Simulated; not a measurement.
# K2S: a relaxation

The task, for K2S: find the bulk's equilibrium cell.

Computed with an electronic-structure code (DFT PBEsol, scalar-relativistic, plane waves, PAW, unless a step's input says otherwise).

**Measured values to compare with.**

From a printed reference work (data compilation), for a bulk crystal of K2S: lattice constant a 7.4 Å.

How close the calculation comes is told at the end.

**1. The structure to begin with**

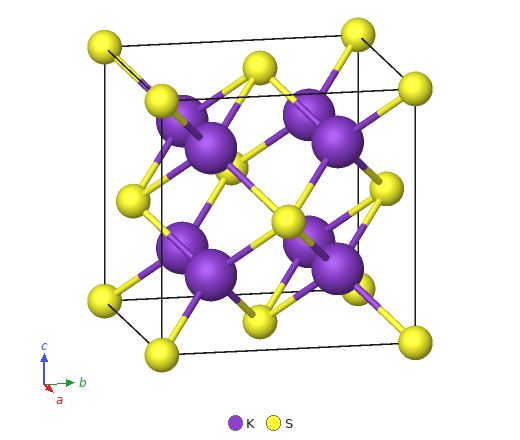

The starting structure, seen slightly off an axis (potassium purple, sulfur yellow). Atoms on the faces are drawn again on the opposite ones. The cell drawn here is the conventional one, which holds 4 of the cells typed in the input.

As a file:

```cif
data_structure
_symmetry_space_group_name_H-M 'P 1'
_symmetry_Int_Tables_number 1
_cell_length_a 5.2262
_cell_length_b 5.2262
_cell_length_c 5.2262
_cell_angle_alpha 60.000
_cell_angle_beta 60.000
_cell_angle_gamma 60.000
_cell_volume 100.94
loop_
_atom_site_label
_atom_site_type_symbol
_atom_site_fract_x
_atom_site_fract_y
_atom_site_fract_z
_atom_site_occupancy
K1 K 0.25000 0.25000 0.25000 1
K2 K 0.75000 0.75000 0.75000 1
S1 S 0.00000 0.00000 0.00000 1
```

Source of the structure: the Crystallography Open Database.

**2. Quick check of gap, pressure and forces**

Contents of input.yaml:

```yaml
crystal:
  lattice:
    - [0.0, 3.6955, 3.6955]
    - [3.6955, 0.0, 3.6955]
    - [3.6955, 3.6955, 0.0]
  atoms:
    - { symbol: K, position: [0.25, 0.25, 0.25] }
    - { symbol: K, position: [0.75, 0.75, 0.75] }
    - { symbol: S, position: [0.0, 0.0, 0.0] }
basis:
  ecutwfc: 420
kpoints:
  mp_grid: { grid: [4, 4, 4] }
hamiltonian:
  xc: pbesol
scf:
  occupations: { method: gaussian, width: 0.1 }
output:
  forces: true
  stress: true
  eigenvalues: true
```

Command:

```console
dft run input.yaml --threads 1 --pin off --max-ram 2560MiB --backend cpu --events-out ev --progress --plain --runs-dir out
```

Standard output (excerpt; [...] marks lines left out):

```text
Warning: RAYON_NUM_THREADS=1 ignored (pool sized by the plan → 1); use --threads N
[...]
Pseudopotentials: kind: paw
Pseudopotential: K, paw, valence charge 9, recommended cutoff 420 eV (normal), K.paw
Pseudopotential: S, paw, valence charge 6, recommended cutoff 420 eV (normal), S.paw
Functional definition: PBEsol
[...]
Crystal: 3 atoms, lattice volume = 100.937 Å³
Basis set: ecut = 420 eV, 1989 PW (Γ), exchange–correlation on 72×72×72 points (8 copies of the dense FFT grid, shifted against one another)
Bands: 16, of which v1, the nominal top of the filled ones, is band 12 counted from 1 (11 counted from 0)
Symmetry: 48 space group operations
Space group: Fm-3m (ITA 225), of the structure as read, at distance tolerance 4.7e-5 Å
k-points: 8 of 64
[...]
SCF iter   1: F=—  HF=-3920.190089 eV  |F-HF|=—  |Δ(HF+E_count)|=         —  Δρ=2.72e-3  dr2=1.08e-2  ethr=1.77e-3  ⟨swp⟩=5.2  Hψ=671  notcnv=0
[...]
SCF iter   6: F=-3920.185585 eV  HF=-3920.185585 eV  |F-HF|=1.01e-9  |Δ(HF+E_count)|=   2.91e-7  Δρ=3.61e-6  dr2=1.42e-8  ethr=4.17e-10  ⟨swp⟩=6.5  Hψ=691  notcnv=0
[...]
SCF converged after 6 iterations
Free energy (F): -3920.185585 eV
[...]
E sigma→0 (E₀):  -3920.185585 eV
Fermi energy:    3.697728 eV
[...]
--- Forces (eV/Å), atoms counted from 1 ---
  atom   1  K      0.00000000    -0.00000000    -0.00000000
  atom   2  K      0.00000000     0.00000000     0.00000000
  atom   3  S     -0.00000000     0.00000000     0.00000000
[...]
--- Stress (GPa, compression-positive) ---
       -0.422309      -0.000000      -0.000000
       -0.000000      -0.422309      -0.000000
       -0.000000       0.000000      -0.422309
  P = ⅓ Tr σ = -0.4223 GPa (-4.223 kbar)
--- Band table (eV; the first three rows and the last of 8) ---
  k-point 0: bands = ["-26.4738", "-26.3872", "-10.1406", "-10.1406", "-10.1406", "-9.8933", "-9.8933", "-9.8933", "-7.0477", "2.3408", "2.3408", "2.3408", "4.8407", "7.9609", "7.9609", "10.0072"]
[...]
```

It took 1.1 s on 1 thread of Arm Neoverse V2, shared host; peak memory 0.29 GiB.

The probe gives pressure -0.4 GPa, largest force 0.00 eV/Å, gap on this mesh 2.29 eV. The gap decides the next run's mesh: 6×6×6 points and a smearing of 0.02 eV.

**3. Full relaxation**

Edit input.yaml of step 2 so:

```diff
@@ -12,3 +12,3 @@
 kpoints:
-  mp_grid: { grid: [4, 4, 4] }
+  mp_grid: { grid: [6, 6, 6] }
 hamiltonian:
@@ -16,3 +16,3 @@
 scf:
-  occupations: { method: gaussian, width: 0.1 }
+  occupations: { method: gaussian, width: 0.02 }
 output:
@@ -21 +21,6 @@
   eigenvalues: true
+relax:
+  adjacent_minimum: "off"
+  f_tol: 0.005
+  max_steps: 80
+  cell: { stress_tol: 0.05 }
```

Command:

```console
dft run input.yaml --threads 1 --pin off --max-ram 2560MiB --backend cpu --events-out ev --progress --plain --runs-dir out
```

Standard output:

```text
Warning: RAYON_NUM_THREADS=1 ignored (pool sized by the plan → 1); use --threads N
Engine: dft, aarch64-unknown-linux-gnu
[... 4 set-up lines as earlier in the session ...]
  exchange = pbesol_x
  correlation = pbesol_c
Crystal: 3 atoms, lattice volume = 100.937 Å³
Basis set: ecut = 420 eV, 1989 PW (Γ), exchange–correlation on 72×72×72 points (8 copies of the dense FFT grid, shifted against one another)
Bands: 16, of which v1, the nominal top of the filled ones, is band 12 counted from 1 (11 counted from 0)
[... 2 set-up lines as earlier in the session ...]
k-points: 16 of 216
Non-local potential: K, projectors of the file, l = 0: 3, l = 1: 2, l = 2: 2
Non-local potential: S, projectors of the file, l = 0: 2, l = 1: 2, l = 2: 2
PAW form: soft (Blöchl's): semilocal exchange-correlation on the pseudo side does not see the compensation charge
PAW frozen core: K, regenerated for the run's functional, and the local potential with it (the file was generated under x = pbe(κ = 0.804, μ = 0.2195149727645171), c = pbe(β = 0.06672455060314922))
PAW frozen core: S, regenerated for the run's functional, and the local potential with it (the file was generated under x = pbe(κ = 0.804, μ = 0.2195149727645171), c = pbe(β = 0.06672455060314922))
PAW one-centre angular grid: K, 110 points (default); XC on 64 Gauss nodes
PAW one-centre angular grid: S, 110 points (default); XC on 64 Gauss nodes
Initial density: superposition of atomic densities (neutral atoms: chi_scale 0, normalization atom), corrected by the library's trained network
Initial wavefunctions: pseudopotential atomic-orbital guess
Functional: x = pbesol(κ = 0.804, μ = 0.12345679012345678), c = pbesol(β = 0.046)
SCF iter   1: F=—  HF=-3920.190449 eV  |F-HF|=—  |Δ(HF+E_count)|=         —  Δρ=2.71e-3  dr2=1.08e-2  ethr=1.77e-3  ⟨swp⟩=6.2  Hψ=1483  notcnv=0
preconditioner: auto → none  [insulator: Δε(μ)=2.244 eV  Ē_g=13.875 eV  σ=0.020 eV  W_gap=1.00  n_scr=14 (ndim 8)  ℏωp=16.5 eV  f_vac=0.137  D(μ)=0.00/eV (n_scr^D=0)  ε∞_Penn≈2.4]
SCF iter   2: F=—  HF=-3920.186117 eV  |F-HF|=—  |Δ(HF+E_count)|=   4.33e-3  Δρ=9.27e-4  dr2=7.19e-4  ethr=4.49e-5  ⟨swp⟩=2.1  Hψ=577  notcnv=0
SCF iter   3: F=—  HF=-3920.185952 eV  |F-HF|=—  |Δ(HF+E_count)|=   1.64e-4  Δρ=4.31e-4  dr2=1.26e-4  ethr=3.00e-6  ⟨swp⟩=2.1  Hψ=326  notcnv=0
SCF iter   4: F=—  HF=-3920.185948 eV  |F-HF|=—  |Δ(HF+E_count)|=   4.01e-6  Δρ=1.82e-4  dr2=2.00e-5  ethr=5.27e-7  ⟨swp⟩=2.0  Hψ=298  notcnv=0
SCF iter   5: F=—  HF=-3920.185937 eV  |F-HF|=—  |Δ(HF+E_count)|=   1.12e-5  Δρ=3.25e-5  dr2=6.77e-7  ethr=8.32e-8  ⟨swp⟩=2.2  Hψ=335  notcnv=0
SCF iter   6: F=-3920.185938 eV  HF=-3920.185938 eV  |F-HF|=2.03e-9  |Δ(HF+E_count)|=   3.20e-7  Δρ=3.08e-6  dr2=1.03e-8  ethr=4.17e-10  ⟨swp⟩=6.2  Hψ=1306  notcnv=0
SCF 1 converged in 6 iterations: F = -3920.185938 eV  dr2 = 1.03e-8
relax step   1: F+E_penalty+E_count = -3920.18593755 eV  Δ(F+E_penalty+E_count) = +0.000e0 eV  max|allowed force component| = 1.388e-17 eV/Å  Δτ_max = 0.0000 Å  P = -0.422 GPa  Ω = 100.937 Å³  (6 SCF iters, dr2 threshold 1.00e-7 eV, accepted)
Crystal: 3 atoms, lattice volume = 99.714 Å³
Basis set: ecut = 420 eV, 1917 PW (Γ), exchange–correlation on 72×72×72 points (8 copies of the dense FFT grid, shifted against one another)
Initial density: handed on by an earlier stage of this run
Initial wavefunctions: those handed on with the density
iter 1 solved again at ethr=1.60e-7 eV; its pass at ethr=3.10e-3 eV (dr2=3.85e-5 eV) is discarded
SCF iter   1: F=—  HF=-3920.188271 eV  |F-HF|=—  |Δ(HF+E_count)|=         —  Δρ=1.37e-4  dr2=3.65e-5  ethr=1.60e-7  ⟨swp⟩=2.1  Hψ=1661  notcnv=0
preconditioner: auto → none  [insulator: Δε(μ)=2.315 eV  Ē_g=13.924 eV  σ=0.020 eV  W_gap=1.00  n_scr=14 (ndim 8)  ℏωp=16.6 eV  f_vac=0.127  D(μ)=0.00/eV (n_scr^D=0)  ε∞_Penn≈2.4]
SCF iter   2: F=—  HF=-3920.188289 eV  |F-HF|=—  |Δ(HF+E_count)|=   1.84e-5  Δρ=7.57e-5  dr2=8.47e-6  ethr=1.52e-7  ⟨swp⟩=2.0  Hψ=307  notcnv=0
SCF iter   3: F=—  HF=-3920.188306 eV  |F-HF|=—  |Δ(HF+E_count)|=   1.71e-5  Δρ=4.00e-5  dr2=4.30e-6  ethr=3.53e-8  ⟨swp⟩=2.5  Hψ=364  notcnv=0
SCF iter   4: F=-3920.188307 eV  HF=-3920.188307 eV  |F-HF|=4.48e-8  |Δ(HF+E_count)|=   1.02e-6  Δρ=7.10e-6  dr2=5.57e-8  ethr=1.25e-9  ⟨swp⟩=4.1  Hψ=1325  notcnv=0
SCF 2 converged in 4 iterations: F = -3920.188307 eV  dr2 = 5.57e-8
relax step   2: F+E_penalty+E_count = -3920.18830727 eV  Δ(F+E_penalty+E_count) = -2.370e-3 eV  max|allowed force component| = 6.939e-17 eV/Å  Δτ_max = 0.0000 Å  P = -0.194 GPa  Ω = 99.714 Å³  energy of the carried Pulay correction = +7.611e-6 eV  (4 SCF iters, dr2 threshold 3.00e-7 eV, accepted)
Crystal: 3 atoms, lattice volume = 98.693 Å³
iter 1 solved again at ethr=1.27e-7 eV; its pass at ethr=3.10e-3 eV (dr2=3.04e-5 eV) is discarded
SCF iter   1: F=—  HF=-3920.188890 eV  |F-HF|=—  |Δ(HF+E_count)|=         —  Δρ=1.19e-4  dr2=2.84e-5  ethr=1.27e-7  ⟨swp⟩=2.1  Hψ=1670  notcnv=0
preconditioner: auto → none  [insulator: Δε(μ)=2.340 eV  Ē_g=13.936 eV  σ=0.020 eV  W_gap=1.00  n_scr=14 (ndim 8)  ℏωp=16.7 eV  f_vac=0.125  D(μ)=0.00/eV (n_scr^D=0)  ε∞_Penn≈2.4]
SCF iter   2: F=—  HF=-3920.188903 eV  |F-HF|=—  |Δ(HF+E_count)|=   1.27e-5  Δρ=6.62e-5  dr2=6.53e-6  ethr=1.18e-7  ⟨swp⟩=2.0  Hψ=308  notcnv=0
SCF iter   3: F=—  HF=-3920.188916 eV  |F-HF|=—  |Δ(HF+E_count)|=   1.33e-5  Δρ=3.52e-5  dr2=3.32e-6  ethr=2.72e-8  ⟨swp⟩=2.4  Hψ=350  notcnv=0
SCF iter   4: F=-3920.188917 eV  HF=-3920.188917 eV  |F-HF|=3.71e-8  |Δ(HF+E_count)|=   9.94e-7  Δρ=5.80e-6  dr2=3.68e-8  ethr=3.93e-10  ⟨swp⟩=4.1  Hψ=1355  notcnv=0
SCF 3 converged in 4 iterations: F = -3920.188917 eV  dr2 = 3.68e-8
relax step   3: F+E_penalty+E_count = -3920.18891706 eV  Δ(F+E_penalty+E_count) = -6.098e-4 eV  max|allowed force component| = 6.014e-17 eV/Å  Δτ_max = 0.0000 Å  P = +0.007 GPa  Ω = 98.693 Å³  energy of the carried Pulay correction = +1.404e-5 eV  (4 SCF iters, dr2 threshold 9.44e-8 eV, accepted)
Initial wavefunctions: pseudopotential atomic-orbital guess (no wavefunctions were taken with the density)
iter 1 solved again at ethr=2.26e-7 eV; its pass at ethr=3.10e-3 eV (dr2=5.42e-5 eV) is discarded
SCF iter   1: F=—  HF=-3920.188917 eV  |F-HF|=—  |Δ(HF+E_count)|=         —  Δρ=6.89e-6  dr2=3.60e-8  ethr=2.26e-7  ⟨swp⟩=3.8  Hψ=2197  notcnv=0
eigensolver tolerance schedule: the retry pair's looser diagonalisation over-reported the residual by 1503.68 of it (diagonalisation noise at 0.12 of the residual, at the tolerance the schedule requests for it); recorded, not acted on — ethr = c·dr2/N_el stays at c = 1.0e-1
preconditioner: auto → none  [insulator: Δε(μ)=2.347 eV  Ē_g=13.939 eV  σ=0.020 eV  W_gap=1.00  n_scr=14 (ndim 8)  ℏωp=16.7 eV  f_vac=0.127  D(μ)=0.00/eV (n_scr^D=0)  ε∞_Penn≈2.4]
SCF iter   2: F=—  HF=-3920.188904 eV  |F-HF|=—  |Δ(HF+E_count)|=   1.36e-5  Δρ=2.64e-6  dr2=1.11e-8  ethr=1.50e-10  ⟨swp⟩=2.1  Hψ=449  notcnv=0
SCF iter   3: F=—  HF=-3920.188904 eV  |F-HF|=—  |Δ(HF+E_count)|=   1.81e-8  Δρ=1.62e-6  dr2=2.67e-9  ethr=4.63e-11  ⟨swp⟩=2.0  Hψ=317  notcnv=0
SCF iter   4: F=—  HF=-3920.188904 eV  |F-HF|=—  |Δ(HF+E_count)|=   9.32e-9  Δρ=2.40e-7  dr2=3.81e-11  ethr=1.11e-11  ⟨swp⟩=2.1  Hψ=411  notcnv=0
SCF iter   5: F=-3920.188904 eV  HF=-3920.188904 eV  |F-HF|=1.82e-12  |Δ(HF+E_count)|=  5.28e-11  Δρ=4.37e-8  dr2=1.47e-12  ethr=1.00e-12  ⟨swp⟩=5.9  Hψ=1082  notcnv=0
SCF 4 converged in 5 iterations: F = -3920.188904 eV  dr2 = 1.47e-12
relax step   4: F+E_penalty+E_count = -3920.18890373 eV  Δ(F+E_penalty+E_count) = +1.333e-5 eV  max|allowed force component| = 4.472e-17 eV/Å  Δτ_max = 0.0000 Å  P = +0.007 GPa  Ω = 98.693 Å³  stress off target by 7.12e-3 GPa  SCF on the basis re-selected at this cell (its energy is not comparable with the rows above)  (5 SCF iters)
basis re-selected at this cell: Δ(F+E_penalty+E_count) = +1.333e-5 eV, ΔP = -0.000 GPa vs the last step (what re-selecting the basis moved, of the pressure what is left beyond the Pulay correction that the steps carried, after the strain that the cell walked since its last selection, with what the two solves' SCF thresholds leave and, on support functions, any second-order correction that the steps lacked; it is no measure of the basis error at this ecutwfc). This SCF's stress stands 7.12e-3 GPa from its target on what of the cell is left free (relax.cell.stress_tol is 5.00e-2 GPa) and its largest allowed force component is 4.47e-17 eV/Å (relax.f_tol is 5.00e-3 eV/Å): within both
SCF converged after 5 iterations
Free energy (F): -3920.188904 eV
Harris-Foulkes:  -3920.188904 eV  (|F-HF|=1.82e-12)
Internal energy: -3920.188904 eV  (E = F + TS)
E sigma→0 (E₀):  -3920.188904 eV
Fermi energy:    3.864725 eV
--- Per-component energies (eV) ---
  E_band       = -222.247976
  E_kinetic    = 615.183258
  E_local      = -1357.323725  (includes V_loc(G=0)·N_el)
  E_nonlocal   = 55.721274
  E_hartree    = 471.921777
  E_xc         = -363.923798
  E_vxc        = -415.851976  (∫ρ·V_xc dr)
  E_paw        = -2107.800992  (= ΣΔE_a)
  E_vpaw       = -63.820313  (= ΣTr[D̂ρ^β])
  E_aug_tail   = -0.000004  (compensation charges beyond the density's cutoff)
  E_ewald      = -1234.244414
  E_core_change = 0.277720  (= ΣΔE_core)
  E_smearing   = -0.000000  (= −TS)
  E_closure    = -0.000000  (closes the sum)
  Σ components = -3920.188904   (vs F -3920.188904, Δ=0.00e0)
--- Forces (eV/Å), atoms counted from 1 ---
  atom   1  K     -0.00000000    -0.00000000     0.00000000
  atom   2  K      0.00000000    -0.00000000    -0.00000000
  atom   3  S     -0.00000000     0.00000000     0.00000000
  max |Σ_I F_I| component: 1.62e-17 eV/Å
--- Stress (GPa, compression-positive) ---
        0.007122      -0.000000      -0.000000
       -0.000000       0.007122      -0.000000
       -0.000000      -0.000000       0.007122
  P = ⅓ Tr σ = 0.0071 GPa (0.071 kbar)
--- Band table (eV; the first three rows and the last of 16) ---
  k-point 0: bands = ["-26.2892", "-26.1946", "-9.9639", "-9.9639", "-9.9639", "-9.7007", "-9.7007", "-9.7007", "-6.9239", "2.4623", "2.4623", "2.4623", "5.0383", "8.1056", "8.1056", "10.2264"]
  k-point 1: bands = ["-26.2826", "-26.2006", "-9.9582", "-9.9487", "-9.9487", "-9.7515", "-9.7208", "-9.7208", "-6.8611", "2.2819", "2.4986", "2.4986", "5.6027", "8.1539", "8.1539", "9.6369"]
  k-point 2: bands = ["-26.2646", "-26.2174", "-9.9558", "-9.9056", "-9.9056", "-9.8368", "-9.7736", "-9.7736", "-6.7448", "2.0877", "2.5720", "2.5720", "6.6335", "8.3353", "8.3353", "8.6479"]
  k-point 15: bands = ["-26.2480", "-26.2323", "-10.1832", "-10.0560", "-9.9437", "-9.7562", "-9.6504", "-9.6327", "-6.6389", "2.0893", "2.4848", "2.6789", "6.2666", "8.1947", "8.8128", "9.6221"]
--- Relaxed structure (3 steps of the walk, 3 accepted, 1 SCFs on fresh bases) ---
  F+E_penalty+E_count = -3920.18890373 eV   max|allowed force component| = 4.472e-17 eV/Å   (the final SCF, on the basis selected at the relaxed cell)
  cell:  # Å, volume = 98.6928 Å³
    - [-9.155746621609263e-35, 3.66790872738493, 3.66790872738493]
    - [3.66790872738493, -1.9585336251442426e-34, 3.66790872738493]
    - [3.66790872738493, 3.66790872738493, -7.165366921259425e-36]
  atoms:
    - { symbol: K, position: [0.24999999999999997, 0.24999999999999997, 0.24999999999999997] }
    - { symbol: K, position: [0.75, 0.75, 0.75] }
    - { symbol: S, position: [-4.143909609140593e-34, 3.753043025920345e-34, 2.319865554112769e-34] }
```

Wall time 6.6 s (1 thread of Arm Neoverse V2, shared host); peak memory 0.33 GiB.

Step by step:

| step | energy from step 1 (eV/cell) | largest force component (eV/Å) | pressure (GPa) | volume (Å³) |
| --- | --- | --- | --- | --- |
| 1 | 0.0000 | 0.0000 | -0.42 | 100.94 |
| 2 | -0.0024 | 0.0000 | -0.19 | 99.71 |
| 3 | -0.0030 | 0.0000 | 0.01 | 98.69 |
| 4 | -0.0030 | 0.0000 | 0.01 | 98.69 |

Step 1 is the start. Step 4 repeats the geometry before it on a plane-wave basis chosen anew for that cell, so its energy is not comparable with the rows above.

Lengths and angles in the start's conventional setting:

|  | before | after | change |
| --- | --- | --- | --- |
| a (Å) | 7.391 | 7.336 | -0.7 % |
| b (Å) | 7.391 | 7.336 | -0.7 % |
| c (Å) | 7.391 | 7.336 | -0.7 % |
| volume (Å³/atom) | 33.65 | 32.90 | -2.2 % |
| shortest distance (Å) | 3.200 | 3.177 | -0.7 % |
| space group (0.01 Å) | Fm-3m | Fm-3m | same |

The run keeps the 48 symmetry operations of the start, so it could not have lowered the symmetry.

**4. Variant: eigensolver.kind davidson**

Contents of input.yaml:

```yaml
crystal:
  lattice:
    - [0.0, 3.6679087274, 3.6679087274]
    - [3.6679087274, 0.0, 3.6679087274]
    - [3.6679087274, 3.6679087274, 0.0]
  atoms:
    - { symbol: K, position: [0.25, 0.25, 0.25] }
    - { symbol: K, position: [0.75, 0.75, 0.75] }
    - { symbol: S, position: [0.0, 0.0, 0.0] }
basis:
  ecutwfc: 420
kpoints:
  mp_grid: { grid: [6, 6, 6] }
hamiltonian:
  xc: pbesol
scf:
  occupations: { method: gaussian, width: 0.02 }
  eigensolver: { kind: davidson }
output:
  forces: true
  eigenvalues: true
  stress: true
```

Command:

```console
dft run input.yaml --threads 1 --pin off --max-ram 2560MiB --backend cpu --events-out ev --progress --plain --runs-dir out
```

Standard output (excerpt; [...] marks lines left out):

```text
Warning: RAYON_NUM_THREADS=1 ignored (pool sized by the plan → 1); use --threads N
[...]
[... 4 set-up lines as earlier in the session ...]
[...]
Crystal: 3 atoms, lattice volume = 98.693 Å³
Basis set: ecut = 420 eV, 1917 PW (Γ), exchange–correlation on 72×72×72 points (8 copies of the dense FFT grid, shifted against one another)
Bands: 16, of which v1, the nominal top of the filled ones, is band 12 counted from 1 (11 counted from 0)
[... 1 set-up line as earlier in the session ...]
Space group: Fm-3m (ITA 225), of the structure as read, at distance tolerance 4.6e-5 Å
k-points: 16 of 216
[...]
SCF iter   1: F=—  HF=-3920.190887 eV  |F-HF|=—  |Δ(HF+E_count)|=         —  Δρ=2.75e-3  dr2=1.15e-2  ethr=1.77e-3  ⟨swp⟩=15.2  Hψ=1380  notcnv=1
[...]
SCF iter   6: F=-3920.188904 eV  HF=-3920.188904 eV  |F-HF|=5.06e-9  |Δ(HF+E_count)|=   1.87e-7  Δρ=5.56e-6  dr2=1.62e-8  ethr=1.54e-9  ⟨swp⟩=4.0  Hψ=721  notcnv=0
[...]
SCF converged after 6 iterations
Free energy (F): -3920.188904 eV
[...]
E sigma→0 (E₀):  -3920.188904 eV
Fermi energy:    3.864802 eV
[...]
--- Forces (eV/Å), atoms counted from 1 ---
  atom   1  K      0.00000000     0.00000000     0.00000000
  atom   2  K     -0.00000000    -0.00000000     0.00000000
  atom   3  S     -0.00000000     0.00000000    -0.00000000
[...]
--- Stress (GPa, compression-positive) ---
        0.007080       0.000000      -0.000000
       -0.000000       0.007080       0.000000
        0.000000      -0.000000       0.007080
  P = ⅓ Tr σ = 0.0071 GPa (0.071 kbar)
--- Band table (eV; the first three rows and the last of 16) ---
  k-point 0: bands = ["-26.2893", "-26.1947", "-9.9639", "-9.9639", "-9.9639", "-9.7008", "-9.7008", "-9.7008", "-6.9239", "2.4623", "2.4623", "2.4623", "5.0384", "8.1056", "8.1056"]
[...]
```

It took 2.3 s on 1 thread of Arm Neoverse V2, shared host; peak memory 0.31 GiB.

| run | ending | energy change | pressure (GPa) | gap (eV) | force (eV/Å) | cycles | time |
| --- | --- | --- | --- | --- | --- | --- | --- |
| step 3 | converged | 0 | 0.0 | 2.35 | 0.00 | - | 6.6 s (other work) |
| variant | converged | 0.0 meV/atom | 0.0 | 2.35 | 0.00 | 6 | 2.3 s |

With the changed solver the energy agrees within 0.5 meV/atom.

**5. Summary of results**

| quantity | value |
| --- | --- |
| bulk: relaxed cell (conventional) | a = 7.336 Å, b = 7.336 Å, c = 7.336 Å, α = 90.00°, β = 90.00°, γ = 90.00° |
| bulk: space group (0.01 Å) | Fm-3m (No. 225) |
| bulk: volume | 32.90 Å³/atom |
| bulk: formation energy (elements from runs with the same settings, not shown) | -1.08 eV/atom |

The bulk cell shrank by 2.2 % in volume on relaxing. The start is a reported cell, which holds thermal expansion that this zero-temperature run lacks. Against the measured lattice constant a of K2S, 7.4 Å (a printed reference work (data compilation)), the calculated 7.336 Å is off by -0.9 %. That is the cell relaxed with PBEsol, without thermal expansion or zero-point motion.
